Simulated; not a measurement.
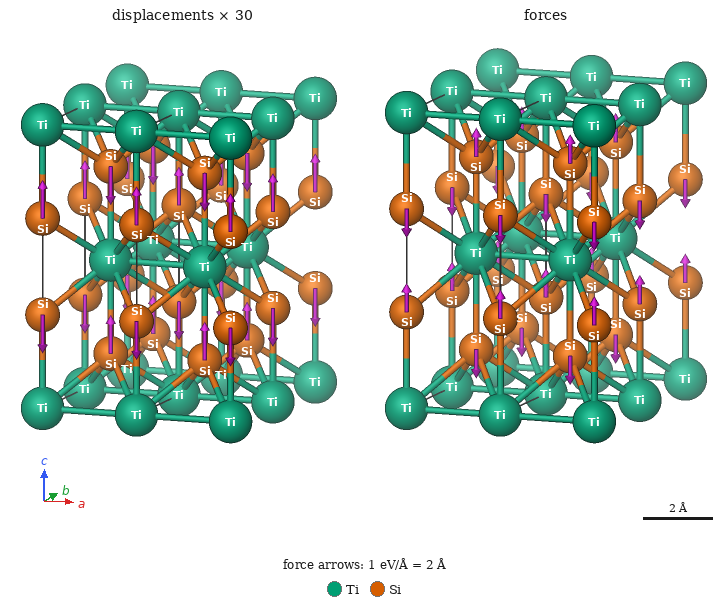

Left: a symmetric starting cell of TiSi2, with purple arrows for the displacements applied to it (without the part that the change of the cell carries along). Right: the displaced structure with the computed forces. Besides, the cell is strained by +7.4 % along b, +4.3 % along c, −0.1 % along a (volume +12.0 %). A ball-and-stick model of the conventional cell (2 times the calculation's cell), repeated 2 × 2 × 1 with one cell outlined, seen slightly off an axis. Lengths and directions refer to the drawn axes.

Level of theory: DFT PBE, scalar-relativistic, plane waves, PAW. (plane-wave cutoff 420 eV; k-point mesh 18 × 18 × 18; occupations gaussian; smearing width 0.1 eV; no spin polarisation)

> Describe the distortion and the response.

The Si atoms are displaced by 0.04 Å relative to the cell. No relaxation follows. The starting cell wasn't computed here and needn't be at equilibrium, so the pressure needn't be due to the change alone. Near-neighbour distances before and after: Si–Ti 2.675 → 2.810 Å, Si–Ti 2.779 → 2.862 Å. The space group stays Immm (No. 71). The pressure is −12.1 GPa (not all of it need come from the change, since the unchanged cell can be under pressure at this level too). The principal stresses (compression positive) are −5.6 GPa along a, −13.4 GPa along c, −17.3 GPa along b. The largest forces, 0.43 eV/Å, act on 2 Si atoms of the calculation's cell. The forces point straight back along the displacements (cosine −1.00).

The PBE single point behind this (3 atoms in its input) took 33 s (wall time) on one thread (processor not recorded). The program was a development build.
